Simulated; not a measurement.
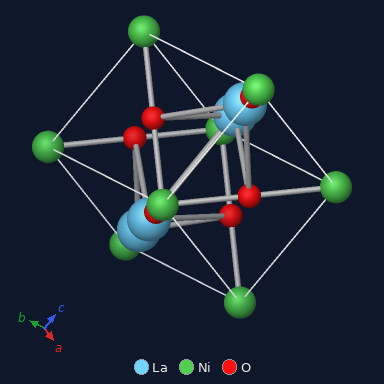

System: La₂NiO₄, space group I4/mmm (No. 139). The picture shows the cell.

Starting cell:
```yaml
crystal:
  lattice:
    - [-1.94276, 1.94276, 6.24892]
    - [1.94276, -1.94276, 6.24892]
    - [1.94276, 1.94276, -6.24892]
  atoms:
    - { symbol: La, position: [0.36377, 0.36377, 0.00000] }
    - { symbol: La, position: [0.63623, 0.63623, 0.00000] }
    - { symbol: Ni, position: [0.00000, 0.00000, 0.00000] }
    - { symbol: O, position: [0.50000, 0.00000, 0.50000] }
    - { symbol: O, position: [0.00000, 0.50000, 0.50000] }
    - { symbol: O, position: [0.17720, 0.17720, 0.00000] }
    - { symbol: O, position: [0.82280, 0.82280, 0.00000] }
```

Method: plane-wave density functional theory, PAW datasets, Gaussian smearing 0.05 eV: magnetic starts at the geometry given; energies counted from the first row's state on a like mesh; signs (u up, d down) over the magnetic atoms in order. Level: r2SCAN, collinear spin.

PAW set soft_2; wave cutoff 500 eV; k mesh of first row 10×10×10.

Key: 1 = ferromagnetic (signs u); 2 = no spin polarisation; 3 = small parallel starting moments (signs u).

Predict the energy relative to the first start of each magnetic start.

Among these starts the lowest are no. 1 and no. 3, which are equal within what the calculation resolves; no. 2 is 101 meV/atom higher.

| magnetic start | energy relative to the first start (meV/atom) | largest moment (μB) | pressure (GPa) |
| --- | --- | --- | --- |
| no. 1 | 0 | 1.608 | 0.06 |
| no. 2 | 101 | 0.000 | −2.92 |
| no. 3 | 0 | 1.608 | 0.06 |

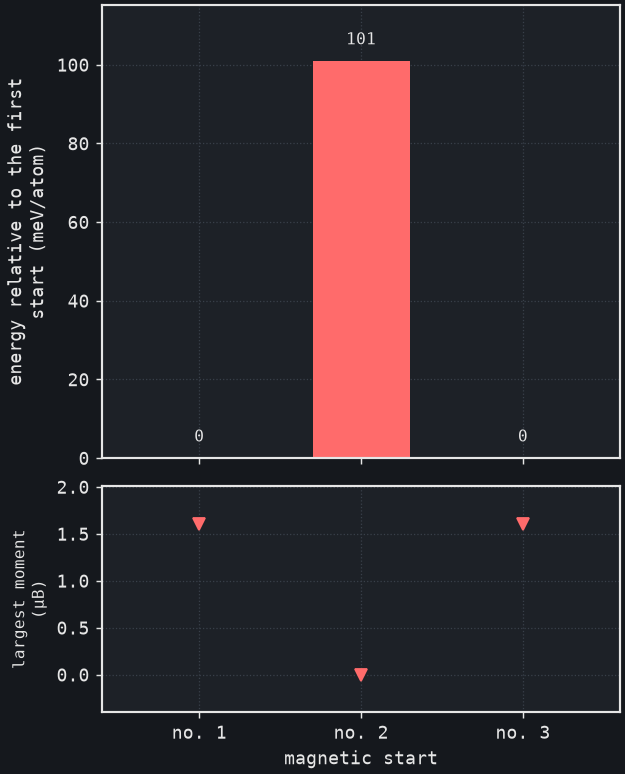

Wall times with 7 atoms in the input, where recorded: r2SCAN single point (2 runs), 16 to 55 s each; r2SCAN fixed-volume relaxation, 3.2 min. They ran on 4 threads of Arm Neoverse V2. Launch command: `dft run input.yaml --threads 4 --pin off --max-ram 8192MiB --backend cpu --events-out ev --progress --plain --runs-dir out`. Each time covers all that its run computed. The hosts were shared with other jobs. The program was a development build.
